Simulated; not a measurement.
# BN: 6 runs along one coordinate

System: BN (4 atoms in the cell).
Method: DFT r2SCAN, scalar-relativistic, plane waves, PAW, no spin polarisation.

The 6 runs differ only in the geometry, by a shift of atoms along one path in a fixed cell. The shift s is measured from run 4: B2 moves along the Cartesian direction (0.71, 0.71, 0.00), and B1 with it in fixed proportion. The structure derives from an entry of the Crystallography Open Database.

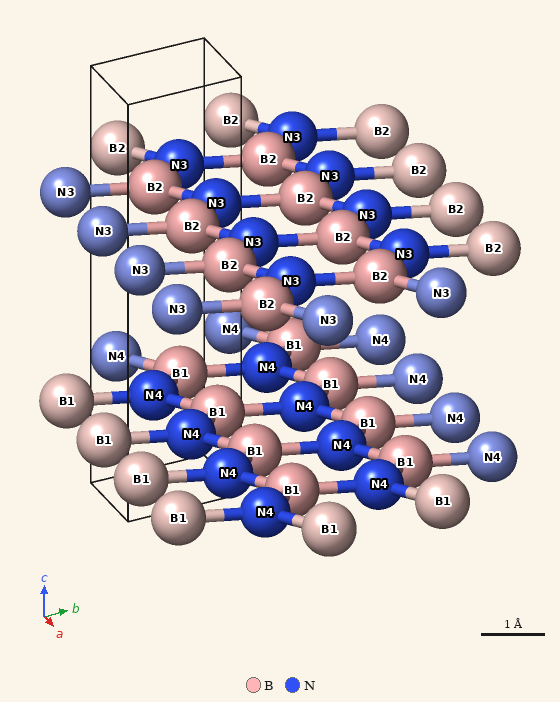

Figure 1. The structure of run 4 (ball-and-stick view of the cell of the calculation, repeated 4 × 2 × 1, seen slightly off an axis; neighbours outside the cell are drawn fainter; atoms are numbered from 1 in the order of the input). An atom can appear more than once, as a periodic image.

## Input of run 4
```yaml
crystal:
  lattice:
    - [2.5009753125, 0.0, 0.0]
    - [-1.2504876563, 2.1659081548, 0.0]
    - [0.0, 0.0, 6.8741616654]
  atoms:
    - { symbol: B, position: [0.3444825345, 0.6748284484, 0.25] }
    - { symbol: B, position: [0.6778158678, 0.341495115, 0.75] }
    - { symbol: "N", position: [0.3333333333, 0.6666666667, 0.75] }
    - { symbol: "N", position: [0.6666666667, 0.3333333333, 0.25] }
basis:
  ecutwfc: 500
kpoints:
  mp_grid: { grid: [12, 12, 4] }
hamiltonian:
  xc: r2scan
scf:
  occupations: { method: gaussian, width: 0.05 }
output:
  forces: true
  stress: true
  eigenvalues: true
```

Command:
```bash
dft run input.yaml --threads 1 --pin off --max-ram 2560MiB --backend cpu --events-out ev --progress --plain --runs-dir out
```

Run 3 differs from it as follows:
```diff
-    - { symbol: B, position: [0.3444825345, 0.6748284484, 0.25] }
-    - { symbol: B, position: [0.6778158678, 0.341495115, 0.75] }
+    - { symbol: B, position: [0.3389079339, 0.6707475575, 0.25] }
+    - { symbol: B, position: [0.6722412672, 0.3374142242, 0.75] }
```

## Results, with one run withheld

| run | shift s of B2 (Å) | free energy per atom, from the lowest run given (meV) | pressure (GPa) | gap on the mesh (eV) | force along the path (eV/Å) |
| --- | --- | --- | --- | --- | --- |
| 1 | −0.1250 | 98.98 | 3.75 | 4.70 | 8.479 |
| 2 | −0.0750 | 19.74 | 0.93 | 4.82 | 4.213 |
| 3 | −0.0125 | ? | ? | ? | ? |
| 4 | 0.0000 | 0.00 | 0.22 | 4.87 | −2.104 |
| 5 | 0.0125 | 8.22 | 0.52 | 4.85 | −3.157 |
| 6 | 0.0625 | 74.16 | 2.86 | 4.73 | −7.404 |

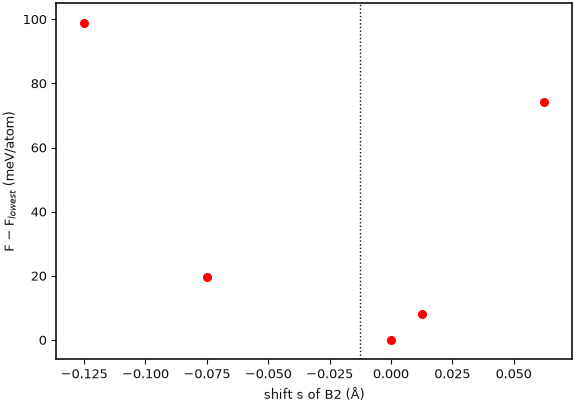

Figure 2. Free energy per atom of the runs given; the dotted line marks run 3.

Estimate the energy of run 3 from the others.

A cubic polynomial in the coordinate, fitted to the 5 runs given, misses them by at most 0.01 meV per atom. With x = s + 0.0250, it reads F = −6.6266 + 0.67145 x + 10555 x² − 125 x³ (meV per atom). At run 3 it gives −4.97 meV per atom, and the run itself gives −4.93. The slope of the fit gives a force −dF/ds of −1.058 eV/Å along the path (summed over the atoms that move), and the printed forces give −1.051 eV/Å. The fit has its minimum at s = −0.0250 Å. The gap on the mesh lies between 4.70 eV (run 1) and 4.88 eV (run 3); run 3 has 4.88 eV. These are gaps of this functional on this mesh, which can miss the band edges; they aren't the measured gap.

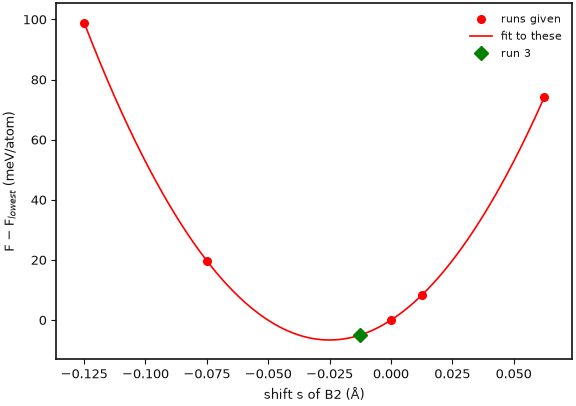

Figure 3. The fit and the withheld run.

## Output, shortened to warnings, some set-up lines, iterations and results (run 3)
```
Basis set: ecut = 500 eV, 979 PW (Γ), exchange–correlation on 80×80×216 points (64 copies of the dense FFT grid, shifted against one another)
Symmetry: 2 space group operations
k-points: 222 of 576 (time reversal used)
Initial density: superposition of atomic densities (neutral atoms: chi_scale 0, normalization atom), corrected by the library's trained network
[...]
SCF iter   1: F=—  HF=-1088.111963 eV  |F-HF|=—  |Δ(HF+E_count)|=         —  Δρ=8.42e-3  dr2=1.91e-2  dr2_τ=6.92e-1  ethr=1.77e-3  ⟨swp⟩=6.7  Hψ=16959  notcnv=0
SCF iter   2: F=—  HF=-1088.242949 eV  |F-HF|=—  |Δ(HF+E_count)|=   1.31e-1  Δρ=5.05e-3  dr2=4.18e-3  dr2_τ=2.92e-4  ethr=1.19e-4  ⟨swp⟩=2.4  Hψ=7281  notcnv=0
SCF iter   3: F=—  HF=-1088.242703 eV  |F-HF|=—  |Δ(HF+E_count)|=   2.46e-4  Δρ=8.61e-4  dr2=2.14e-4  dr2_τ=1.06e-4  ethr=2.61e-5  ⟨swp⟩=3.0  Hψ=4939  notcnv=0
SCF iter   4: F=—  HF=-1088.242679 eV  |F-HF|=—  |Δ(HF+E_count)|=   2.40e-5  Δρ=2.90e-4  dr2=2.26e-5  dr2_τ=1.93e-6  ethr=1.34e-6  ⟨swp⟩=2.0  Hψ=4221  notcnv=0
SCF iter   5: F=—  HF=-1088.242673 eV  |F-HF|=—  |Δ(HF+E_count)|=   6.16e-6  Δρ=1.04e-4  dr2=2.41e-6  dr2_τ=2.51e-7  ethr=1.42e-7  ⟨swp⟩=2.0  Hψ=4318  notcnv=0
SCF iter   6: F=—  HF=-1088.242674 eV  |F-HF|=—  |Δ(HF+E_count)|=   6.97e-7  Δρ=4.21e-5  dr2=4.40e-7  dr2_τ=9.56e-9  ethr=1.50e-8  ⟨swp⟩=2.0  Hψ=4123  notcnv=0
SCF iter   7: F=-1088.242674 eV  HF=-1088.242674 eV  |F-HF|=6.00e-10  |Δ(HF+E_count)|=   4.24e-8  Δρ=5.94e-6  dr2=7.24e-9  dr2_τ=4.43e-10  ethr=6.25e-10  ⟨swp⟩=6.0  Hψ=12902  …
SCF 1 converged in 7 iterations: F = -1088.242674 eV  dr2 = 7.24e-9
SCF converged after 7 iterations
Free energy (F): -1088.242674 eV
Harris-Foulkes:  -1088.242674 eV  (|F-HF|=6.00e-10)
Internal energy: -1088.242674 eV  (E = F + TS)
E sigma→0 (E₀):  -1088.242674 eV
Fermi energy:    6.578684 eV
--- Per-component energies (eV) ---
  E_band       = -53.355041
  E_kinetic    = 367.311376
  E_local      = -728.475394  (includes V_loc(G=0)·N_el)
  E_nonlocal   = 114.147414
  E_hartree    = 239.337370
  E_xc         = -182.003452
  E_vxc        = -252.429768  (∫ρ·V_xc dr)
  E_paw        = -419.682724  (= ΣΔE_a)
  E_vpaw       = -47.055841  (= ΣTr[D̂ρ^β])
  E_aug_tail   = 0.000040  (compensation charges beyond the density's cutoff)
  E_vtau       = 14.473219  (kinetic-family band-sum trace: ∫τ·v_τ [+ j·A + Jᵃ·Aᵃ] dr)
  E_ewald      = -478.781290
  E_core_change = -0.096013  (= ΣΔE_core)
  E_smearing   = -0.000000  (= −TS)
  E_closure    = -0.000000  (closes the sum)
  Σ components = -1088.242674   (vs F -1088.242674, Δ=0.00e0)
--- Forces (eV/Å), atoms counted from 1 ---
  atom   1  B     -0.36149867    -0.37173168     0.00000000
  atom   2  B     -0.38192922    -0.37169797     0.00000000
  atom   3  N      0.38196028     0.37169835     0.00000000
  atom   4  N      0.36146894     0.37173250     0.00000000
  max |Σ_I F_I| component: 1.34e-6 eV/Å
--- Stress (GPa, compression-positive) ---
        0.053338       0.024173       0.000000
        0.024179       0.053479       0.000000
        0.000000       0.000000       0.035734
  P = ⅓ Tr σ = 0.0475 GPa (0.475 kbar)
```

Timing: 6 timed runs behind this (r2SCAN single point; inputs of 4 atoms) took 12 to 13 s of wall time each (median 13 s), on one thread of Intel Xeon Platinum 8488C (Sapphire Rapids). The hosts were shared, so the times are rough. The program was a development build.
